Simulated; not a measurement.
**Single-point calculation, with input and output: SrLaNiO$_{4}$ (part 2 of 2)**

Continued. System: SrLaNiO$_{4}$ (I4mm, 21 atoms in the cell). Method: DFT, PBE, plane waves, PAW, Ueff = 3 eV on Ni d, spin-polarised; cutoff 420 eV, 5×5×5 k-mesh, Gaussian smearing of 0.05 eV, collinear spins. The structure derives from a Materials Project entry. Some settings of this run were made unusual or wrong on purpose.

Geometry of the input (Å; fractional positions):
```
2.7031  2.7031  0.0000
1.3516  1.3516  4.3597
5.4062  -2.7031  0.0000
La 0.3605  0.2791  1.0000
La 0.6938  0.2791  0.3333
La 0.0271  0.2791  0.6667
Ni 0.0041  0.9919  -0.0000
Ni 0.3374  0.9919  0.3333
Ni 0.6707  0.9919  0.6667
O  0.8375  0.3250  -0.0000
O  0.1709  0.3250  0.3333
O  0.5042  0.3250  0.6667
O  0.1700  0.6600  -0.0000
O  0.5033  0.6600  0.3333
O  0.8367  0.6600  0.6667
O  0.3274  0.0120  0.8333
O  0.6607  0.0120  0.1667
O  0.9940  0.0120  0.5000
O  0.1607  0.0120  0.1667
O  0.4940  0.0120  0.5000
O  0.8274  0.0120  0.8333
Sr 0.6399  0.7202  -0.0000
Sr 0.9732  0.7202  0.3333
Sr 0.3066  0.7202  0.6667
```

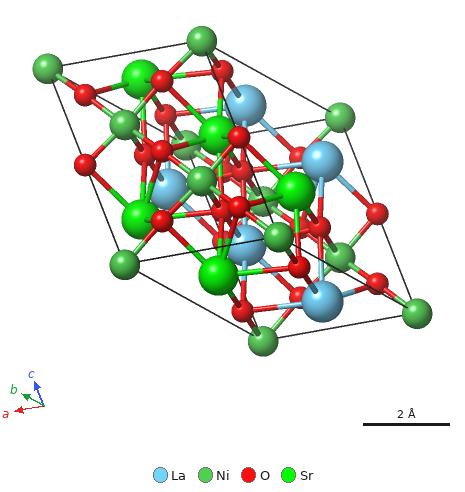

Fig. 1: The structure as given in the input (ball-and-stick view of the cell of the calculation, seen at an oblique angle). An atom can appear more than once, as a periodic image.

**Output, continued**
```
Per-site moments (μB) at R_I (Å): [(1.7453664760445945e-7, 0.6849864681977199), (1.7453664759677183e-7, 0.6849864681977199), (1.7453664760251377e-7, 0.6849864681977199), (-5.181084311880423e-7, 0.5586859883528441), (-5.181084312108442e-7, 0.5586859883528442), (-5.181084312315721e-7, 0.5586859883528436), (7.401017528812137e-7, 0.5990108980505738), (7.401017528358729e-7, 0.5990108980505738), (7.40101752855918e-7, 0.5990108980505738), (3.3571213033094946e-7, 0.596891497727504), (3.357121303165559e-7, 0.596891497727504), (3.357121303350606e-7, 0.596891497727504), (1.9186042119507845e-7, 0.5586859883528438), (1.9186042115331518e-7, 0.5586859883528442), (1.9186042118722352e-7, 0.5586859883528443), (1.9186042106285156e-7, 0.5586859883528441), (1.9186042104274773e-7, 0.5586859883528436), (1.9186042104096968e-7, 0.5586859883528442), (-1.573911759561116e-8, 0.7107298293995796), (-1.5739117585447687e-8, 0.7107298293995796), (-1.5739117622471434e-8, 0.7107298293995796)]
Free energy (F): -53398.269539 eV
Harris-Foulkes:  -53398.269539 eV  (|F-HF|=5.09e-10)
Internal energy: -53398.261834 eV  (E = F + TS)
E sigma→0 (E₀):  -53398.265686 eV
Entropy (-TS):   -0.007705 eV (-0.367 meV/atom)
Fermi energy:    42.520176 eV
--- Per-component energies (eV) ---
  E_band       = 3225.744385
  E_kinetic    = 5285.315079
  E_local      = -15384.940359  (includes V_loc(G=0)·N_el)
  E_nonlocal   = 3672.135504
  E_hartree    = 7405.592104
  E_xc         = -2319.668013
  E_vxc        = -2712.936675  (∫ρ·V_xc dr)
  E_hubbard    = 5.046280  (on-site DFT+U / exact-exchange correction)
  E_vhub       = -27.885044  (the Hubbard potential's part of the band-sum identity)
  E_paw        = -31235.180383  (= ΣΔE_a)
  E_vpaw       = -2417.160333  (= ΣTr[D̂ρ^β])
  E_aug_tail   = 0.035464  (compensation charges beyond the density's cutoff)
  E_ewald      = -20826.597511
  E_smearing   = -0.007705  (= −TS)
  E_closure    = -0.000000  (closes the sum)
  Σ components = -53398.269539   (vs F -53398.269539, Δ=0.00e0)
--- Forces (eV/Å), atoms counted from 1 ---
  atom   1  La     0.00000000     0.00000000    25.64412690
  atom   2  La     0.00000000     0.00000000    25.64412690
  atom   3  La     0.00000000    -0.00000000    25.64412690
  atom   4  Ni    -0.00000000     0.00000000    -7.81190641
  atom   5  Ni    -0.00000000     0.00000000    -7.81190641
  atom   6  Ni    -0.00000000     0.00000000    -7.81190641
  atom   7  O      0.00000000     0.00000000    12.09333963
  atom   8  O      0.00000000     0.00000000    12.09333963
  atom   9  O      0.00000000     0.00000000    12.09333963
  atom  10  O     -0.00000000     0.00000000    -8.32383946
  atom  11  O     -0.00000000    -0.00000000    -8.32383946
  atom  12  O     -0.00000000     0.00000000    -8.32383946
  atom  13  O     -0.00000000    -0.00000000    -4.99045592
  atom  14  O     -0.00000000     0.00000000    -4.99045592
  atom  15  O     -0.00000000     0.00000000    -4.99045592
  atom  16  O     -0.00000000     0.00000000    -4.99045592
  atom  17  O     -0.00000000    -0.00000000    -4.99045592
  atom  18  O     -0.00000000     0.00000000    -4.99045592
  atom  19  Sr    -0.00000000     0.00000000   -11.62081426
  atom  20  Sr    -0.00000000    -0.00000000   -11.62081426
  atom  21  Sr    -0.00000000     0.00000000   -11.62081426
  max |Σ_I F_I| component: 1.63e-5 eV/Å
--- Stress (GPa, compression-positive) ---
     1436.044456       1.431699       0.000000
        1.431699    1436.044456       0.000000
        0.000000       0.000000    1371.854650
  P = ⅓ Tr σ = 1414.6479 GPa (14146.479 kbar)
--- Band table (eV; the first three rows and the last of 54) ---
  k-point 0 ↑: bands = ["-68.7382", "-68.7382", "-68.6981", "-30.1643", "-30.1643", "-30.1452", "-30.1452", "-30.1250", "-30.1102", "-29.1982", "-29.1632", "-29.1632", "-0.7925", "2.7277", "2.7277", "4.9479", "6.9187", "6.9187", "8.0174", "10.4152", "10.4152", "10.9004", "10.9004", "11.3839", "11.3839", "11.4642", "12.8057", "12.8057", "15.5007", "15.5007", "15.8922", "18.0785", "18.0785", "19.4617", "19.4666", "19.8140", "20.6302", "20.6350", "21.0804", "21.0804", "21.5474", "21.5474", "22.2941", "22.2941", "23.3005", "24.3013", "24.3013", "24.6954", "25.4466", "25.4466", "26.0762", "26.0762", "26.3848", "27.2638", "27.2638", "27.3331", "27.3331", "28.7640", "29.5050", "29.5095", "30.6116", "30.6116", "30.6810", "30.6868", "30.7431", "30.7431", "31.1221", "31.2129", "31.2129", "32.5237", "32.5237", "32.7598", "32.7625", "33.7093", "33.7093", "35.3393", "35.8763", "35.8786", "36.1407", "36.1407", "36.8598", "36.8598", "37.0165", "37.0165", "37.5109", "39.0026", "39.2795", "39.2826", "39.5973", "39.5973", "39.7119", "40.5773", "41.4544", "41.4544", "42.3951", "42.3951", "43.7426", "43.7426", "44.5019", "44.6862", "44.6862", "45.1464", "45.1464", "46.3582", "46.3582", "46.5950", "46.6761", "46.6885", "46.6885", "47.2166", "47.2166", "47.6486", "47.6544", "47.8332", "47.8332", "48.0434", "48.0434", "48.7751"]
  k-point 1 ↑: bands = ["-68.7465", "-68.7276", "-68.7004", "-30.1692", "-30.1565", "-30.1526", "-30.1359", "-30.1279", "-30.1121", "-29.1962", "-29.1721", "-29.1563", "-0.6265", "1.6310", "3.7111", "5.0485", "6.3551", "7.4309", "8.1679", "10.1300", "10.2822", "10.4714", "10.6132", "11.3728", "11.6096", "12.3717", "12.9596", "13.3195", "14.9352", "15.3049", "16.3496", "17.3163", "17.8890", "19.0029", "19.0222", "19.5167", "20.2244", "20.5234", "21.2426", "21.3557", "21.4035", "21.6018", "22.9184", "23.2776", "23.9055", "24.0291", "24.4133", "24.5577", "24.6308", "25.1867", "26.9042", "26.9519", "27.0364", "27.1920", "27.3572", "27.8095", "27.9844", "27.9874", "28.9047", "29.4362", "29.8099", "30.0489", "30.5040", "30.5416", "30.8328", "31.2376", "31.4481", "31.6779", "31.9827", "32.1797", "32.3057", "32.3546", "32.8711", "33.2718", "34.2357", "34.6499", "35.1609", "35.6725", "35.9117", "35.9836", "36.3208", "36.8104", "37.2684", "37.5585", "37.5594", "38.0739", "39.1361", "39.6738", "39.8113", "40.1368", "40.9066", "41.1065", "41.2217", "41.3178", "41.8068", "42.1755", "43.2188", "43.4010", "44.7521", "44.8576", "44.9810", "45.0568", "45.4311", "45.6340", "46.2799", "46.3903", "46.3992", "46.7160", "46.9096", "47.0942", "47.6207", "47.6540", "47.6657", "47.8905", "48.1145", "48.4008", "48.4585", "48.8325"]
  k-point 2 ↑: bands = ["-68.7509", "-68.7163", "-68.7068", "-30.1715", "-30.1566", "-30.1463", "-30.1359", "-30.1261", "-30.1176", "-29.1902", "-29.1817", "-29.1528", "-0.1391", "0.6355", "4.2933", "5.3418", "5.7983", "7.8450", "8.6074", "9.2935", "10.0079", "10.2152", "10.8675", "11.1443", "11.8176", "13.2108", "14.1888", "14.2087", "14.2133", "14.6561", "15.9699", "16.3536", "17.4470", "18.1498", "18.6808", "19.8593", "20.3791", "20.4447", "20.7270", "20.9361", "21.6169", "21.8744", "22.9643", "23.5820", "24.4077", "24.5227", "24.6923", "25.0119", "25.1149", "25.1409", "26.7467", "27.3777", "27.4582", "27.4685", "27.7024", "27.8899", "28.0398", "28.5302", "29.2391", "29.4454", "29.7232", "30.0119", "30.1226", "30.3227", "30.6423", "30.9172", "31.2723", "31.5460", "31.8722", "32.1102", "32.1124", "32.4611", "32.6039", "33.7108", "34.2186", "34.2398", "34.4685", "34.8266", "35.0796", "35.6014", "35.8478", "36.3416", "37.4445", "37.6387", "38.3426", "38.9041", "38.9468", "39.9812", "40.0963", "40.6472", "40.7993", "41.2654", "41.3168", "41.3381", "42.0937", "42.1153", "42.2894", "43.1009", "43.6071", "44.6103", "45.5048", "45.6711", "45.8757", "45.9386", "46.0036", "46.1709", "46.6471", "46.9070", "47.0226", "47.1001", "47.3924", "47.6569", "47.8314", "48.1021", "48.1932", "48.2103", "48.5452", "48.5650"]
  k-point 26 ↓: bands = ["-68.7329", "-68.7220", "-68.7191", "-30.1884", "-30.1753", "-30.1616", "-30.1398", "-30.1046", "-30.0983", "-29.1792", "-29.1763", "-29.1676", "1.9943", "2.2577", "2.4884", "3.8722", "4.3964", "6.4025", "7.3668", "8.3877", "10.0384", "10.7657", "11.5119", "11.9963", "12.1491", "13.0111", "13.1095", "13.2419", "15.6846", "15.7721", "16.2305", "18.2151", "18.4505", "18.8888", "19.1369", "19.3777", "20.3731", "20.4175", "21.4235", "21.7881", "22.5757", "23.1675", "23.3228", "23.8047", "24.3327", "24.6535", "24.7817", "24.9826", "25.6842", "25.8812", "26.0409", "26.6888", "26.8018", "26.8439", "27.4428", "27.6106", "27.6211", "27.6757", "28.4950", "28.5785", "29.0217", "29.6525", "29.9583", "30.0700", "30.2114", "30.6764", "31.0165", "31.8699", "32.0634", "32.7611", "32.7617", "33.0896", "33.1742", "33.2687", "33.4302", "34.4484", "34.4704", "34.6119", "34.9126", "35.1186", "36.3742", "36.6061", "36.6203", "36.6585", "37.0676", "37.4833", "37.7912", "38.2201", "39.0474", "39.6620", "39.7220", "41.5205", "41.8266", "42.5401", "42.5759", "42.9166", "43.2966", "44.0554", "44.1009", "44.7624", "44.9633", "45.4776", "45.8295", "45.9396", "46.3656", "46.5210", "46.5349", "46.7834", "46.9734", "46.9758", "47.2768", "47.7196", "48.1117", "48.1939", "48.2194", "48.4704", "48.5194", "48.7826"]
Occupation matrices written to [file]
```

**What the run reported**

```tsv
quantity	value
outcome	converged
space group (tolerance 0.01 Å)	I4mm (107)
electrons treated	189
free energy	−53398.2695 eV
Fermi energy	42.520 eV
gap on the k-point mesh	none (metallic)
net moment of the cell	0.00 μB
integrated absolute moment	0.00 μB
pressure	1414.65 GPa
largest force (length of the vector)	25.644 eV/Å
wall time	35 s (CPU time 4.5 min)
peak memory	1.3 GiB
```

**What went wrong**

The input was spoiled on purpose: a lattice far too small (`crystal.lattice`). The atoms are squeezed together and the pressure is enormous. The program still converged; that alone doesn't make its numbers results for the intended system. The program warns: starting moments were lost or changed.

Hardware: 8 threads of Arm Neoverse V1. The host was shared with other jobs. The program was a development build.
